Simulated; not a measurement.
# Nudged elastic band of LiZn$_{6}$S$_{6}$ (charge +1) (part 2 of 2)

The same run, continued: LiZn$_{6}$S$_{6}$ (defect cell, 13 atoms in the cell, total charge +1); DFT PBE, scalar-relativistic, plane waves, PAW, no spin polarisation; cutoff 420 eV, 2×2×2 k-mesh, Gaussian smearing of 0.02 eV. The structure derives from a Materials Project entry. It belongs to a series of runs on one base structure; here: climbing-image band for the jump of Li by 3.15 A.

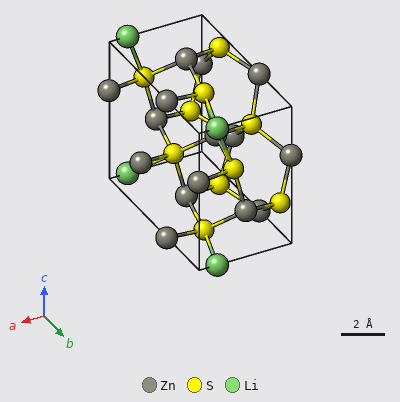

Fig. 1: The structure as given in the input (ball-and-stick view of the cell of the calculation, seen at an oblique angle).

**Output, continued**
```
  k-point 0: bands = ["-39.1425", "-7.2381", "-6.3339", "-6.2565", "-6.2565", "-6.0574", "-6.0574", "-0.5510", "-0.5438", "-0.5438", "-0.4872", "-0.4078", "-0.3784", "-0.3784", "-0.2700", "-0.2700", "-0.2265", "-0.2265", "-0.1816", "-0.1766", "-0.1384", "-0.1384", "-0.0836", "-0.0836", "-0.0050", "0.0223", "0.1017", "0.1017", "0.1429", "0.1429", "0.1897", "0.1910", "0.2117", "0.2117", "0.2581", "0.4321", "0.4321", "0.5885", "1.3971", "1.3971", "1.7274", "1.7274", "2.0516", "2.1903", "3.4508", "3.4508", "3.5990", "3.5990", "3.7837", "3.9122", "4.8294", "4.8294", "5.7030", "5.7558", "5.7558", "7.8678", "8.9041", "9.4199", "10.0838", "11.2436", "11.2436", "11.7170", "11.7170", "11.7679", "11.7679", "12.3531", "13.1552", "13.1552"]
  k-point 1: bands = ["-39.1425", "-6.8022", "-6.7755", "-6.4164", "-6.1271", "-6.1184", "-6.0462", "-0.5822", "-0.5396", "-0.4897", "-0.4301", "-0.4117", "-0.4006", "-0.3858", "-0.3847", "-0.2806", "-0.2629", "-0.2617", "-0.2102", "-0.1990", "-0.1902", "-0.1437", "-0.0886", "-0.0643", "-0.0416", "-0.0388", "-0.0184", "0.0175", "0.1158", "0.1211", "0.2127", "0.2192", "0.2223", "0.2534", "0.2933", "0.3593", "0.3819", "1.0466", "1.1433", "1.2455", "1.8353", "2.5886", "2.6147", "2.9291", "2.9857", "3.2216", "3.4547", "3.7527", "3.9304", "4.1303", "4.7758", "4.8864", "5.0613", "5.0675", "5.0806", "9.3427", "9.7447", "9.9513", "9.9776", "10.5793", "10.6427", "10.6664", "11.2408", "11.3121", "11.5034", "11.7191", "12.5400", "12.7462"]
  k-point 2: bands = ["-39.1425", "-6.8022", "-6.7755", "-6.4164", "-6.1271", "-6.1184", "-6.0462", "-0.5822", "-0.5396", "-0.4897", "-0.4301", "-0.4117", "-0.4006", "-0.3858", "-0.3847", "-0.2806", "-0.2629", "-0.2617", "-0.2102", "-0.1990", "-0.1902", "-0.1437", "-0.0886", "-0.0643", "-0.0416", "-0.0388", "-0.0184", "0.0175", "0.1158", "0.1211", "0.2127", "0.2192", "0.2223", "0.2534", "0.2933", "0.3593", "0.3819", "1.0466", "1.1433", "1.2455", "1.8353", "2.5886", "2.6147", "2.9291", "2.9857", "3.2216", "3.4547", "3.7527", "3.9304", "4.1303", "4.7758", "4.8864", "5.0613", "5.0675", "5.0806", "9.3427", "9.7447", "9.9513", "9.9776", "10.5793", "10.6427", "10.6664", "11.2408", "11.3121", "11.5034", "11.7191", "12.5400", "12.7462"]
  k-point 7: bands = ["-39.1425", "-6.5739", "-6.5380", "-6.3841", "-6.3820", "-6.3205", "-6.1250", "-0.5909", "-0.5444", "-0.5228", "-0.4796", "-0.4564", "-0.4360", "-0.3921", "-0.3760", "-0.3608", "-0.3115", "-0.3108", "-0.2385", "-0.2030", "-0.1931", "-0.1841", "-0.1474", "-0.1194", "-0.0548", "-0.0462", "-0.0200", "0.0004", "0.0044", "0.0188", "0.1749", "0.1868", "0.2013", "0.2209", "0.2249", "0.2458", "0.3804", "1.0314", "1.1052", "2.1405", "2.1436", "2.3258", "2.3764", "3.5513", "3.9261", "4.0368", "4.1777", "4.1882", "4.2289", "4.2552", "4.2676", "4.3507", "4.4294", "4.4541", "4.4819", "9.1134", "9.1930", "10.1136", "10.2233", "10.3779", "10.4480", "10.9423", "11.0919", "11.2415", "11.4291", "11.6194", "11.6920", "12.7035"]
this run last wrote the band of iteration 5 to [file]
--- NEB band (7 images, 5 band iterations, 209 SCF iterations) ---
  forward barrier  = 0.591082 eV
  backward barrier = 0.591082 eV
  lagrangian_above_aufbau_ev (what the smearing adds, to first order; not taken off the barriers): saddle image +0.000000 eV, end points +0.000000 and +0.000000 eV
  climbing image's point = of an order that was not read
  energies are F+E_penalty+E_count in eV, relative to image 0
  image     s (Å)  Δ vs image 0  max|band force component| (eV/Å)
      0    0.0000      0.000000                                 —
      1    0.5047      0.129835                          4.852e-3
      2    1.0095      0.429006                          8.468e-3
  *   3    1.5144      0.591082                          7.362e-3
      4    2.0605      0.411154                          8.581e-3
      5    2.6066      0.119463                          3.921e-3
      6    3.1527     -0.000000                                 —
  climbing-image geometry (image 3):
  cell:  # Å, volume = 242.0440 Å³
    - [0.0, 0.0, -6.3046430618]
    - [-1.0e-10, -6.6581192431, 0.0]
    - [-5.7661004059, 3.3290596216, 0.0]
  atoms:
    - { symbol: Zn, position: [1.006723225941093, 0.3356849568679123, 0.33568458127352263] }
    - { symbol: Zn, position: [1.006723203269333, -7.017994206326428e-7, 0.6643125658920359] }
    - { symbol: Zn, position: [1.0067231015210107, 0.6643131056181802, -1.0783352037841617e-6] }
    - { symbol: Zn, position: [0.48702388814836983, 0.3609799330701141, -1.9500318826875385e-6] }
    - { symbol: Zn, position: [0.48702401268523626, -1.2969639998638982e-6, 0.36097954892061623] }
    - { symbol: Zn, position: [0.48702329935243244, 0.6390176442482607, 0.6390169924494327] }
    - { symbol: S, position: [0.6301906317904774, 0.3274735868868193, 0.32747317111907515] }
    - { symbol: S, position: [0.6301906052454695, -9.837665158052289e-7, 0.6725239154012301] }
    - { symbol: S, position: [0.6301905637305817, 0.6725244021143011, -1.3988441694831045e-6] }
    - { symbol: S, position: [0.12315546619870127, 0.3324265137346595, -1.2881468652097627e-6] }
    - { symbol: S, position: [0.12315557135874468, -8.832589823981607e-7, 0.33242603631860135] }
    - { symbol: S, position: [0.12315510657121716, 0.6675717524776965, 0.6675713472413692] }
    - { symbol: Li, position: [0.5653556988873324, -1.2068790246233302e-6, -1.6788577624735507e-6] }
```

**The last band as extended XYZ (Å, eV, eV/Å)**
```
13
Lattice="0.0000 0.0000 -6.3046 -0.0000 -6.6581 0.0000 -5.7661 3.3291 0.0000" Properties=species:S:1:pos:R:3:forces:R:3 image=0 energy=-25548.83757
Zn   -2.0507   -1.1840   -6.3422    0.0008   0.0005  -0.0013
Zn   -3.7153    2.1451   -6.3423   -0.0014   0.0010  -0.0008
Zn    0.0000   -4.2901   -6.3423    0.0002  -0.0019  -0.0007
Zn    0.0000   -2.2366   -3.1155    0.0002   0.0154   0.0007
Zn   -1.9370    1.1183   -3.1155    0.0137  -0.0075   0.0007
Zn   -3.8291   -2.2107   -3.1155   -0.0141  -0.0081   0.0008
S    -1.9128   -1.1044   -3.9543    0.0001   0.0001   0.0060
S    -3.8533    2.2247   -3.9543   -0.0004   0.0006   0.0060
S     0.0000   -4.4493   -3.9543    0.0002  -0.0008   0.0061
S     0.0000   -2.1347   -0.7776    0.0000   0.0003  -0.0012
S    -1.8487    1.0674   -0.7775    0.0003  -0.0001  -0.0012
S    -3.9173   -2.2616   -0.7775   -0.0002  -0.0001  -0.0016
Li   -0.0002   -0.0002   -5.0731    0.0007   0.0006  -0.0137
13
Lattice="0.0000 0.0000 -6.3046 -0.0000 -6.6581 0.0000 -5.7661 3.3291 0.0000" Properties=species:S:1:pos:R:3:forces:R:3 image=1 energy=-25548.70773
Zn   -1.9822   -1.1444   -6.3589   -0.0324  -0.0187   0.0383
Zn   -3.7839    2.1846   -6.3589    0.0324  -0.0187   0.0383
Zn    0.0000   -4.3693   -6.3589    0.0000   0.0374   0.0383
Zn    0.0000   -2.2767   -3.0887    0.0000   0.0591   0.0236
Zn   -1.9716    1.1383   -3.0887    0.0512  -0.0295   0.0236
Zn   -3.7944   -2.1907   -3.0887   -0.0512  -0.0295   0.0236
S    -1.9162   -1.1063   -3.9545   -0.0043  -0.0025   0.0455
S    -3.8499    2.2227   -3.9545    0.0043  -0.0025   0.0455
S     0.0000   -4.4454   -3.9545    0.0000   0.0050   0.0455
S     0.0000   -2.1851   -0.7762    0.0000   0.0236   0.0445
S    -1.8923    1.0926   -0.7762    0.0204  -0.0118   0.0445
S    -3.8737   -2.2365   -0.7762   -0.0204  -0.0118   0.0445
Li    0.0000    0.0000   -4.5815    0.0000   0.0000  -0.4559
13
Lattice="0.0000 0.0000 -6.3046 -0.0000 -6.6581 0.0000 -5.7661 3.3291 0.0000" Properties=species:S:1:pos:R:3:forces:R:3 image=2 energy=-25548.40856
Zn   -1.9492   -1.1254   -6.3592   -0.0191  -0.0110   0.0330
Zn   -3.8169    2.2037   -6.3592    0.0191  -0.0110   0.0330
Zn    0.0000   -4.4074   -6.3592    0.0000   0.0220   0.0330
Zn    0.0000   -2.3412   -3.0716    0.0000   0.0660   0.0442
Zn   -2.0275    1.1706   -3.0716    0.0572  -0.0330   0.0442
Zn   -3.7385   -2.1585   -3.0716   -0.0572  -0.0330   0.0442
S    -1.9120   -1.1039   -3.9648   -0.0288  -0.0166   0.0475
S    -3.8541    2.2251   -3.9648    0.0288  -0.0166   0.0475
S     0.0000   -4.4503   -3.9648    0.0000   0.0332   0.0475
S     0.0000   -2.2069   -0.7764    0.0000   0.0098   0.0547
S    -1.9113    1.1035   -0.7764    0.0085  -0.0049   0.0547
S    -3.8548   -2.2256   -0.7764   -0.0085  -0.0049   0.0547
Li    0.0000    0.0000   -4.0750    0.0000   0.0000  -0.5384
13
Lattice="0.0000 0.0000 -6.3046 -0.0000 -6.6581 0.0000 -5.7661 3.3291 0.0000" Properties=species:S:1:pos:R:3:forces:R:3 image=3 energy=-25548.24649
Zn   -1.9356   -1.1175   -6.3470   -0.0061  -0.0035   0.0038
Zn   -3.8305    2.2115   -6.3470    0.0061  -0.0035   0.0037
Zn    0.0000   -4.4231   -6.3470    0.0000   0.0071   0.0037
Zn    0.0000   -2.4035   -3.0705    0.0000  -0.0029  -0.0012
Zn   -2.0814    1.2017   -3.0705   -0.0025   0.0015  -0.0012
Zn   -3.6846   -2.1273   -3.0705    0.0025   0.0015  -0.0012
S    -1.8882   -1.0902   -3.9731   -0.0019  -0.0011  -0.0058
S    -3.8778    2.2389   -3.9731    0.0019  -0.0011  -0.0058
S     0.0000   -4.4778   -3.9731    0.0000   0.0022  -0.0058
S     0.0000   -2.2133   -0.7765    0.0000   0.0011   0.0012
S    -1.9168    1.1067   -0.7765    0.0010  -0.0006   0.0012
S    -3.8493   -2.2224   -0.7764   -0.0010  -0.0006   0.0012
Li    0.0000    0.0000   -3.5644    0.0000   0.0000   0.0060
13
Lattice="0.0000 0.0000 -6.3046 -0.0000 -6.6581 0.0000 -5.7661 3.3291 0.0000" Properties=species:S:1:pos:R:3:forces:R:3 image=4 energy=-25548.42641
Zn   -1.9282   -1.1133   -6.3257    0.0000   0.0000  -0.0187
Zn   -3.8379    2.2158   -6.3257    0.0000   0.0000  -0.0187
Zn    0.0000   -4.4316   -6.3257    0.0000   0.0000  -0.0187
Zn    0.0000   -2.4450   -3.0990    0.0000  -0.0409  -0.0746
Zn   -2.1175    1.2225   -3.0990   -0.0354   0.0204  -0.0746
Zn   -3.6486   -2.1065   -3.0990    0.0354   0.0204  -0.0746
S    -1.8447   -1.0651   -3.9645    0.0387   0.0223  -0.0327
S    -3.9214    2.2640   -3.9645   -0.0387   0.0223  -0.0327
S     0.0000   -4.5280   -3.9645    0.0000  -0.0447  -0.0327
S     0.0000   -2.2133   -0.7861    0.0000  -0.0010  -0.0459
S    -1.9168    1.1067   -0.7861   -0.0008   0.0005  -0.0459
S    -3.8493   -2.2224   -0.7861    0.0008   0.0005  -0.0459
Li    0.0000    0.0000   -3.0147    0.0000   0.0000   0.5156
13
Lattice="0.0000 0.0000 -6.3046 -0.0000 -6.6581 0.0000 -5.7661 3.3291 0.0000" Properties=species:S:1:pos:R:3:forces:R:3 image=5 energy=-25548.71810
Zn   -1.9250   -1.1114   -6.2985   -0.0009  -0.0005  -0.0091
Zn   -3.8410    2.2176   -6.2986    0.0008  -0.0005  -0.0091
Zn    0.0000   -4.4353   -6.2986    0.0000   0.0010  -0.0091
Zn    0.0000   -2.4374   -3.1468    0.0000   0.0035  -0.0687
Zn   -2.1108    1.2187   -3.1468    0.0030  -0.0017  -0.0687
Zn   -3.6552   -2.1104   -3.1468   -0.0030  -0.0017  -0.0688
S    -1.8209   -1.0513   -3.9418    0.0154   0.0089  -0.0178
S    -3.9452    2.2778   -3.9418   -0.0154   0.0089  -0.0178
S     0.0000   -4.5556   -3.9418    0.0000  -0.0178  -0.0178
S     0.0000   -2.2102   -0.7974    0.0000   0.0021  -0.0389
S    -1.9141    1.1051   -0.7974    0.0018  -0.0010  -0.0389
S    -3.8520   -2.2240   -0.7974   -0.0018  -0.0010  -0.0389
Li    0.0000    0.0000   -2.4616    0.0000   0.0000   0.4035
13
Lattice="0.0000 0.0000 -6.3046 -0.0000 -6.6581 0.0000 -5.7661 3.3291 0.0000" Properties=species:S:1:pos:R:3:forces:R:3 image=6 energy=-25548.83757
Zn   -1.9369   -1.1183   -6.2678    0.0135   0.0075   0.0007
Zn   -3.8291    2.2107   -6.2678   -0.0141   0.0082   0.0008
Zn    0.0000   -4.4215   -6.2678    0.0003  -0.0156   0.0007
Zn    0.0000   -2.3680   -3.1899    0.0002   0.0017  -0.0008
Zn   -2.0507    1.1840   -3.1899    0.0008  -0.0004  -0.0013
Zn   -3.7153   -2.1450   -3.1900   -0.0016  -0.0011  -0.0007
S    -1.8487   -1.0674   -3.9299    0.0003   0.0001  -0.0012
S    -3.9173    2.2616   -3.9298   -0.0002   0.0001  -0.0016
S     0.0000   -4.5234   -3.9299    0.0000  -0.0003  -0.0012
S     0.0000   -2.2088   -0.8020    0.0003   0.0006   0.0060
S    -1.9128    1.1044   -0.8020    0.0001   0.0000   0.0060
S    -3.8532   -2.2247   -0.8020   -0.0005  -0.0006   0.0061
Li   -0.0003    0.0001   -1.9208    0.0009  -0.0003  -0.0137
```

The run was set up as follows.

**Input**
```yaml
crystal:
  lattice:
    - [0.0, 0.0, -6.3046430618]
    - [-1.0e-10, -6.6581192431, 0.0]
    - [-5.7661004059, 3.3290596216, 0.0]
  atoms:
    - { symbol: Zn, position: [1.0059619858, 0.3556441287, 0.3556446788] }
    - { symbol: Zn, position: [1.0059672177, -2.1078e-06, 0.6443386819] }
    - { symbol: Zn, position: [1.0059683484, 0.6443349148, -1.56e-06] }
    - { symbol: Zn, position: [0.4941594788, 0.3359181431, 1.7897e-06] }
    - { symbol: Zn, position: [0.4941597423, 2.2671e-06, 0.3359214268] }
    - { symbol: Zn, position: [0.4941594481, 0.6640672736, 0.66406683] }
    - { symbol: S, position: [0.6272032206, 0.3317330675, 0.3317324995] }
    - { symbol: S, position: [0.6272055813, 2.1078e-06, 0.6682598752] }
    - { symbol: S, position: [0.6272063779, 0.6682572864, 1.56e-06] }
    - { symbol: S, position: [0.1233301266, 0.3206213302, -4.0748e-06] }
    - { symbol: S, position: [0.1233284142, -5.1345e-06, 0.3206237806] }
    - { symbol: S, position: [0.1233205805, 0.679361715, 0.6793627749] }
    - { symbol: Li, position: [0.8046638525, 4.33992e-05, 3.48751e-05] }
total_charge: 1
basis:
  ecutwfc: 420
  xc_grid: 2
kpoints:
  mp_grid: { grid: [2, 2, 2], shift: [0.0, 0.0, 0.0] }
hamiltonian:
  xc: pbe
scf:
  occupations: { method: gaussian, width: 0.02 }
output:
  forces: true
neb:
  images: 5
  f_tol: 0.05
  max_iterations: 70
  order_check: false
  final_atoms:
    - { symbol: Zn, position: [0.9941594788, 0.3359163534, 0.3359181431] }
    - { symbol: Zn, position: [0.9941594481, 4.436e-07, 0.6640672736] }
    - { symbol: Zn, position: [0.9941597423, 0.6640808403, 2.2671e-06] }
    - { symbol: Zn, position: [0.5059672177, 0.3556592103, -2.1078e-06] }
    - { symbol: Zn, position: [0.5059619858, -5.501e-07, 0.3556441287] }
    - { symbol: Zn, position: [0.5059683484, 0.6443364748, 0.6443349148] }
    - { symbol: S, position: [0.6233301266, 0.320625405, 0.3206213302] }
    - { symbol: S, position: [0.6233205805, -1.0599e-06, 0.679361715] }
    - { symbol: S, position: [0.6233284142, 0.6793710849, -5.1345e-06] }
    - { symbol: S, position: [0.1272055813, 0.3317422327, 2.1078e-06] }
    - { symbol: S, position: [0.1272032206, 5.68e-07, 0.3317330675] }
    - { symbol: S, position: [0.1272063779, 0.6682557265, 0.6682572864] }
    - { symbol: Li, position: [0.3046638525, 8.5241e-06, 4.33992e-05] }
```

Run as:
```bash
dft run input.yaml --threads 4 --pin off --max-ram 10240MiB --backend cpu --events-out ev --progress --plain --runs-dir out
```

**Summary**

```json
{"quantity": "outcome", "value": "converged"}
{"quantity": "highest image above the start", "value": "0.591 eV"}
{"quantity": "highest image above the end", "value": "0.591 eV"}
{"quantity": "electrons treated", "value": "110"}
{"quantity": "hardware", "value": "4 threads of Intel Xeon @ 2.50GHz (Skylake/Cascade Lake), 189 GiB of memory available, shared host"}
{"quantity": "wall time", "value": "2.4 min (CPU time 6.3 min)"}
{"quantity": "peak memory", "value": "1.3 GiB"}
```

**Notes**

The order of the saddle point was not checked.
